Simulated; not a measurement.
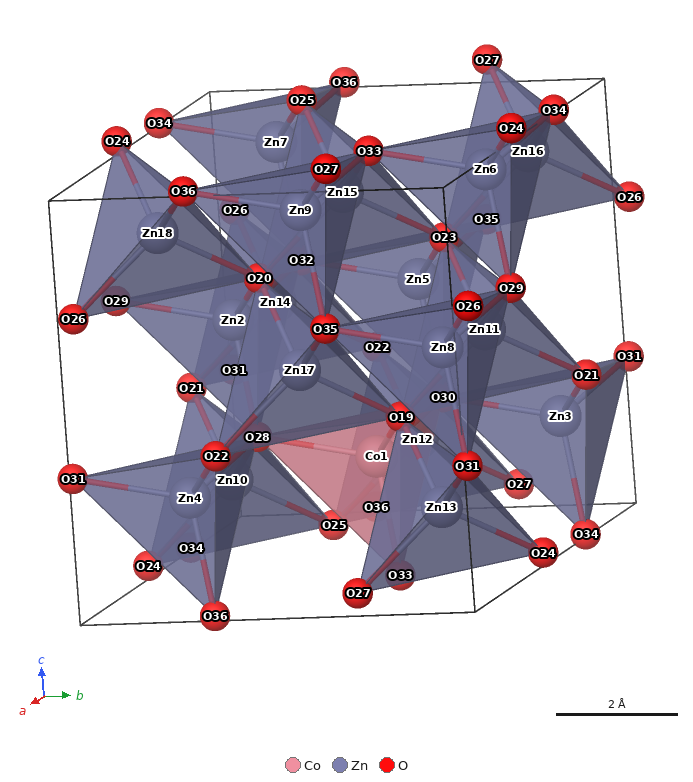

**Figure 1.** The input geometry of the first run (polyhedral view of the cell of the calculation, seen slightly off an axis; polyhedra are completed across the faces of the cell; atoms are numbered from 1 in the order of the input). An atom can appear more than once, as a periodic image.

# What a change does: geometry relaxation on Zn₁₇CoO₁₈

System: Zn₁₇CoO₁₈ (defect cell, 36 atoms in the cell, total charge −1).
Method of the first run: DFT PBE, scalar-relativistic, plane waves, PAW, spin-polarised.

The structure derives from a Materials Project entry. Text and figures count atoms from 1; the logs count them from 0 in places.

**Input file, the first run**
```yaml
crystal:
  lattice:
    - [-4.9190861691, -2.8400357239, 5.2932331742]
    - [4.9190861691, -2.8400357239, 5.2932331742]
    - [1.0e-10, 5.6800714478, 5.2932331742]
  atoms:
    - { symbol: Co, position: [0.6078937524, 0.6135442208, 0.2782127561], spin: 3.0 }
    - { symbol: Zn, position: [0.6114130706, 0.278121864, 0.6111242006] }
    - { symbol: Zn, position: [0.2779840779, 0.9446660057, 0.2780301915] }
    - { symbol: Zn, position: [0.9446707769, 0.2780092927, 0.2779630787] }
    - { symbol: Zn, position: [0.2780679586, 0.6111232929, 0.6113559487] }
    - { symbol: Zn, position: [0.6114116104, 0.944486336, 0.944911674] }
    - { symbol: Zn, position: [0.2778204017, 0.2779610573, 0.9445896523] }
    - { symbol: Zn, position: [0.9444380092, 0.9446879193, 0.6113586962] }
    - { symbol: Zn, position: [0.944249367, 0.6114065756, 0.945178314] }
    - { symbol: Zn, position: [0.5562380894, 0.2224882232, 0.2225586517] }
    - { symbol: Zn, position: [0.5556456788, 0.8887054733, 0.5553866656] }
    - { symbol: Zn, position: [0.2227418147, 0.5557325179, 0.2223384119] }
    - { symbol: Zn, position: [0.8885671541, 0.8887274936, 0.222283487] }
    - { symbol: Zn, position: [0.2222642074, 0.2224168846, 0.5558252041] }
    - { symbol: Zn, position: [0.5558202841, 0.5557083967, 0.8895053694] }
    - { symbol: Zn, position: [0.2223798358, 0.8891806959, 0.8891516019] }
    - { symbol: Zn, position: [0.8886531662, 0.5559845943, 0.5556417547] }
    - { symbol: Zn, position: [0.8893125244, 0.2224067933, 0.8890196862] }
    - { symbol: O, position: [0.7387769754, 0.7370907427, 0.4013337805] }
    - { symbol: O, position: [0.7376152187, 0.4045191133, 0.7379240337] }
    - { symbol: O, position: [0.4042964551, 0.0710681944, 0.4042715925] }
    - { symbol: O, position: [0.0710467418, 0.4045521884, 0.4042745366] }
    - { symbol: O, position: [0.4043986678, 0.7374782835, 0.7377825242] }
    - { symbol: O, position: [0.7377252156, 0.0712225725, 0.0708452502] }
    - { symbol: O, position: [0.4043544264, 0.4040653248, 0.0709315279] }
    - { symbol: O, position: [0.0710548349, 0.0708787426, 0.7375898509] }
    - { symbol: O, position: [0.0712695585, 0.7375835549, 0.0710670926] }
    - { symbol: O, position: [0.6807834974, 0.3464170612, 0.3514204867] }
    - { symbol: O, position: [0.6817764237, 0.0152983335, 0.6821251434] }
    - { symbol: O, position: [0.3488958913, 0.6811027109, 0.3491125431] }
    - { symbol: O, position: [0.0153379606, 0.0152645658, 0.3486654416] }
    - { symbol: O, position: [0.3487790405, 0.3486871803, 0.6821862557] }
    - { symbol: O, position: [0.6840447307, 0.6831082563, 0.0155441919] }
    - { symbol: O, position: [0.3488365546, 0.0154332262, 0.0155357996] }
    - { symbol: O, position: [0.0154160217, 0.6819848079, 0.6822615655] }
    - { symbol: O, position: [0.0154157539, 0.3488574006, 0.0155979821] }
  host:
    lattice:
      - [3.2793907794, 0.0, 0.0]
      - [-1.6396953897, 2.8400357239, 0.0]
      - [0.0, 0.0, 5.2932331742]
    atoms:
      - { symbol: Zn, position: [0.6666666667, 0.3333333333, 0.5006044116] }
      - { symbol: Zn, position: [0.3333333333, 0.6666666667, 0.0006044116] }
      - { symbol: O, position: [0.6666666667, 0.3333333333, 0.8797055884] }
      - { symbol: O, position: [0.3333333333, 0.6666666667, 0.3797055884] }
total_charge: -1
basis:
  ecutwfc: 420
  xc_grid: 2
kpoints:
  mp_grid: { grid: [2, 2, 2], shift: [0.5, 0.5, 0.5] }
hamiltonian:
  xc: pbe
scf:
  occupations: { method: gaussian, width: 0.01 }
output:
  forces: true
  stress: false
  eigenvalues: true
  populations: true
  charged_corrections:
    defect_position: [0.61131258, 0.61131258, 0.27797925]
    epsilon: [[10.5528, 0.0, 0.0], [0.0, 10.5528, 0.0], [0.0, 0.0, 11.5878]]
magnetization:
  spin_polarized: true
relax:
  adjacent_minimum: "off"
  f_tol: 0.025
  max_steps: 45
```

Launched with:
```bash
dft run input.yaml --threads 4 --pin off --max-ram 10240MiB --backend cpu --events-out ev --progress --plain --runs-dir out
```

Hardware: 4 threads of Intel Xeon (Granite Rapids), 32 GiB of memory available, shared host.

**Output, shortened to warnings, some set-up lines, iterations and results (the first run)**
```
Basis set: ecut = 420 eV, 8645 PW (Γ), exchange–correlation on 108×108×108 points (8 copies of the dense FFT grid, shifted against one another)
Symmetry: 1 space group operations
k-points: 4 of 8 (time reversal used)
Initial density: superposition of atomic densities (chi_scale 0.1, normalization cell, long waves kept (reshape's long-wave potential 0.02 eV rms))
[...]
SCF iter   1: F=—  HF=-71763.698548 eV  |F-HF|=—  |Δ(HF+E_count)|=         —  Δρ=5.49e-2 (↑4.50e-2 ↓5.49e-2)  dr2=2.48e1  dr2_m=5.60e-1  M=2.500 μB ∫|m|=2.729 μB  β_m=0.30  …
SCF iter   2: F=—  HF=-71760.802316 eV  |F-HF|=—  |Δ(HF+E_count)|=    2.90e0  Δρ=2.64e-2 (↑2.32e-2 ↓2.64e-2)  dr2=5.99e0  dr2_m=1.80e-1  M=2.500 μB ∫|m|=3.142 μB  β_m=0.40  …
SCF iter   3: F=—  HF=-71759.896906 eV  |F-HF|=—  |Δ(HF+E_count)|=   9.05e-1  Δρ=1.23e-2 (↑1.01e-2 ↓1.23e-2)  dr2=1.55e0  dr2_m=5.20e-2  M=2.500 μB ∫|m|=3.161 μB  β_m=0.53  …
SCF iter   4: F=—  HF=-71759.698268 eV  |F-HF|=—  |Δ(HF+E_count)|=   1.99e-1  Δρ=4.37e-3 (↑4.37e-3 ↓4.10e-3)  dr2=1.86e-1  dr2_m=7.29e-4  M=2.500 μB ∫|m|=3.260 μB  β_m=0.52  …
SCF iter   5: F=—  HF=-71759.716398 eV  |F-HF|=—  |Δ(HF+E_count)|=         —  Δρ=2.20e-3 (↑2.08e-3 ↓2.20e-3)  dr2=5.20e-2  dr2_m=1.78e-4  M=2.500 μB ∫|m|=3.258 μB  β_m=0.52  …
[... 27 lines ...]
SCF iter   2: F=—  HF=-71759.779479 eV  |F-HF|=—  |Δ(HF+E_count)|=   1.96e-7  Δρ=4.15e-6 (↑2.57e-6 ↓4.15e-6)  dr2=7.95e-8  dr2_m=2.16e-8  M=2.500 μB ∫|m|=3.275 μB  β_m=0.51  …
SCF iter   3: F=—  HF=-71759.779479 eV  |F-HF|=—  |Δ(HF+E_count)|=   2.40e-8  Δρ=3.67e-6 (↑1.08e-6 ↓3.67e-6)  dr2=5.47e-8  dr2_m=1.41e-8  M=2.500 μB ∫|m|=3.275 μB  β_m=0.65  …
SCF iter   4: F=-71759.779479 eV  HF=-71759.779479 eV  |F-HF|=6.05e-8  |Δ(HF+E_count)|=   1.04e-7  Δρ=2.85e-6 (↑9.79e-7 ↓2.85e-6)  dr2=6.67e-8  dr2_m=1.15e-8  M=2.500 μB …
SCF 4 converged in 4 iterations: F = -71759.779479 eV  dr2 = 6.67e-8
relax step   4: F+E_penalty+E_count = -71759.77947921 eV  Δ(F+E_penalty+E_count) = -1.530e-6 eV  max|allowed force component| = 4.874e-3 eV/Å  Δτ_max = 0.0000 Å  (4 SCF …
SCF converged after 4 iterations
Magnetization: 2.5000 μB (166.2500 up, 163.7500 down)
Absolute magnetization: 3.2702 μB (∫|ρ↑−ρ↓|, with the PAW one-centre terms)
Spin contamination: 0.4373 ħ² per cell (⟨S²⟩ above its minimum at these occupations)
Per-site moments (μB) at R_I (Å): [(2.2963316546724664, 0.8185490228252494), (0.0007567831573857881, 0.824684140147841), (0.0007627158470233602, 0.8248163886658489), (0.0007564139557046027, 0.8247636976090228), (0.0007612242242825843, 0.8247075797394181), (0.0007611854344678269, …
Free energy (F): -71759.779479 eV
Harris-Foulkes:  -71759.779479 eV  (|F-HF|=6.05e-8)
Internal energy: -71759.777551 eV  (E = F + TS)
E sigma→0 (E₀):  -71759.778515 eV
Entropy (-TS):   -0.001928 eV (-0.054 meV/atom)
Fermi energy:    9.016962 eV
--- Per-component energies (eV) ---
  E_band       = 41.474002
  E_kinetic    = 5818.612630
  E_local      = -38689.772089  (includes V_loc(G=0)·N_el)
  E_nonlocal   = 11864.257971
  E_hartree    = 15909.028667
  E_xc         = -3803.721581
  E_vxc        = -2764.250897  (∫ρ·V_xc dr)
  E_paw        = -35511.223137  (= ΣΔE_a)
  E_vpaw       = -8005.483245  (= ΣTr[D̂ρ^β])
  E_aug_tail   = 0.037873  (compensation charges beyond the density's cutoff)
  E_ewald      = -27346.997885
  E_smearing   = -0.001928  (= −TS)
  E_closure    = -0.000000  (closes the sum)
[...]
```

The second run used a changed input.

**The two runs side by side**

| quantity | the first run | the second run |
| --- | --- | --- |
| outcome | converged | converged |
| free energy per atom (eV) | −1993.3272 | −1993.7858 |
| gap on the mesh (eV) | 0.00 | 0.00 |
| net moment of the cell (μB) | 2.50 | 4.00 |
| absolute moment of the cell (μB) | 3.27 | 4.05 |
| largest force (eV/Å) | 0.005 | 0.006 |
| SCF iterations | 29 | 72 |
| irreducible k-points | 4 | 4 |
| wall time (shared host) | 79 s | 2.7 min |

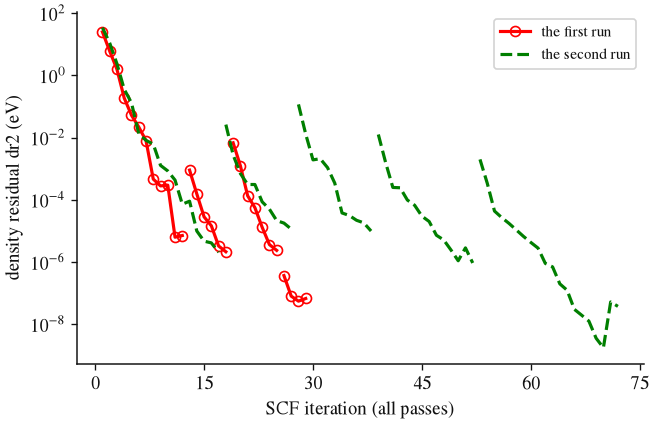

**Figure 2.** Convergence of the two runs: density residual dr2 against the SCF iteration. A break in a curve parts two SCF passes. The first run takes 29 iterations in all, and the second run takes 72.

What was changed in the input?

The change (lines with − go, lines with + come):
```diff
-total_charge: -1
+total_charge: 1
```

The total energies belong to different systems, so their difference says nothing on which is more stable or more accurate. The net moment of the cell goes from 2.50 to 4.00 μB. A charged cell is computed with a uniform neutralising background, so its energy and pressure depend on the cell and aren't those of a real crystal. The SCF takes 72 iterations over all geometry steps against 29. On the same kind of shared host the second run took about 2.1 times as long.

**Output, shortened to warnings, some set-up lines, iterations and results (the second run)**
```
Basis set: ecut = 420 eV, 8645 PW (Γ), exchange–correlation on 108×108×108 points (8 copies of the dense FFT grid, shifted against one another)
Symmetry: 1 space group operations
k-points: 4 of 8 (time reversal used)
Initial density: superposition of atomic densities (chi_scale 0.1, normalization cell, long waves kept (reshape's long-wave potential 0.02 eV rms))
[...]
SCF iter   1: F=—  HF=-71786.486661 eV  |F-HF|=—  |Δ(HF+E_count)|=         —  Δρ=5.90e-2 (↑5.82e-2 ↓5.90e-2)  dr2=3.41e1  dr2_m=3.05e-1  M=4.000 μB ∫|m|=4.001 μB  β_m=0.30  …
SCF iter   2: F=—  HF=-71779.576698 eV  |F-HF|=—  |Δ(HF+E_count)|=    6.91e0  Δρ=3.20e-2 (↑3.20e-2 ↓3.13e-2)  dr2=1.09e1  dr2_m=1.92e-1  M=4.000 μB ∫|m|=4.006 μB  β_m=0.43  …
SCF iter   3: F=—  HF=-71776.455152 eV  |F-HF|=—  |Δ(HF+E_count)|=    3.12e0  Δρ=1.26e-2 (↑1.26e-2 ↓1.24e-2)  dr2=2.34e0  dr2_m=3.60e-2  M=4.000 μB ∫|m|=4.019 μB  β_m=0.56  …
SCF iter   4: F=—  HF=-71775.795613 eV  |F-HF|=—  |Δ(HF+E_count)|=   6.60e-1  Δρ=5.45e-3 (↑4.32e-3 ↓5.45e-3)  dr2=3.55e-1  dr2_m=3.42e-3  M=4.000 μB ∫|m|=4.051 μB  β_m=0.67  …
SCF iter   5: F=—  HF=-71775.919776 eV  |F-HF|=—  |Δ(HF+E_count)|=   1.24e-1  Δρ=3.66e-3 (↑3.20e-3 ↓3.66e-3)  dr2=1.30e-1  dr2_m=8.66e-4  M=4.000 μB ∫|m|=4.056 μB  β_m=0.74  …
[... 72 lines ...]
SCF iter  18: F=—  HF=-71776.289200 eV  |F-HF|=—  |Δ(HF+E_count)|=   2.40e-9  Δρ=8.90e-7 (↑1.43e-7 ↓8.90e-7)  dr2=1.74e-9  dr2_m=7.80e-10  M=4.000 μB ∫|m|=4.045 μB  β_m=0.96  …
SCF iter  19: F=-71776.289200 eV  HF=-71776.289200 eV  |F-HF|=1.14e-8  |Δ(HF+E_count)|=   4.02e-9  Δρ=7.35e-6 (↑1.70e-7 ↓7.35e-6)  dr2=5.16e-8  dr2_m=5.46e-8  M=4.000 μB …
SCF iter  20: F=-71776.289200 eV  HF=-71776.289200 eV  |F-HF|=8.88e-9  |Δ(HF+E_count)|=  2.33e-10  Δρ=6.19e-6 (↑1.92e-7 ↓6.19e-6)  dr2=3.72e-8  dr2_m=3.87e-8  M=4.000 μB …
SCF 5 converged in 20 iterations: F = -71776.289200 eV  dr2 = 3.72e-8
relax step   5: F+E_penalty+E_count = -71776.28920038 eV  Δ(F+E_penalty+E_count) = -2.031e-3 eV  max|allowed force component| = 5.058e-3 eV/Å  Δτ_max = 0.0089 Å  (20 SCF …
SCF converged after 20 iterations
Magnetization: 4.0000 μB (166.0000 up, 162.0000 down)
Absolute magnetization: 4.0474 μB (∫|ρ↑−ρ↓|, with the PAW one-centre terms)
Spin contamination: 0.0075 ħ² per cell (⟨S²⟩ above its minimum at these occupations)
Per-site moments (μB) at R_I (Å): [(2.6645760307046156, 0.7885061695534297), (0.008479115949206193, 0.8196446704450382), (0.008610678814966743, 0.8195982191114943), (0.008615267981864379, 0.8196038046029313), (0.00848373514569828, 0.8196598012446364), (0.008482485794781098, 0.8196799855435786), …
Free energy (F): -71776.289200 eV
Harris-Foulkes:  -71776.289200 eV  (|F-HF|=8.88e-9)
Internal energy: -71776.287793 eV  (E = F + TS)
E sigma→0 (E₀):  -71776.288497 eV
Entropy (-TS):   -0.001407 eV (-0.039 meV/atom)
Fermi energy:    7.248956 eV
--- Per-component energies (eV) ---
  E_band       = -0.723508
  E_kinetic    = 5786.013283
  E_local      = -38713.157894  (includes V_loc(G=0)·N_el)
  E_nonlocal   = 11847.510697
  E_hartree    = 15903.918987
  E_xc         = -3782.876762
  E_vxc        = -2737.053403  (∫ρ·V_xc dr)
  E_paw        = -35502.478129  (= ΣΔE_a)
  E_vpaw       = -7991.910002  (= ΣTr[D̂ρ^β])
  E_aug_tail   = 0.037589  (compensation charges beyond the density's cutoff)
  E_ewald      = -27315.255564
  E_smearing   = -0.001407  (= −TS)
  E_closure    = 0.000000  (closes the sum)
[...]
```

For both runs: The cell is charged and computed with a neutralising background, so its energy and pressure depend on the cell and aren't those of a real crystal.
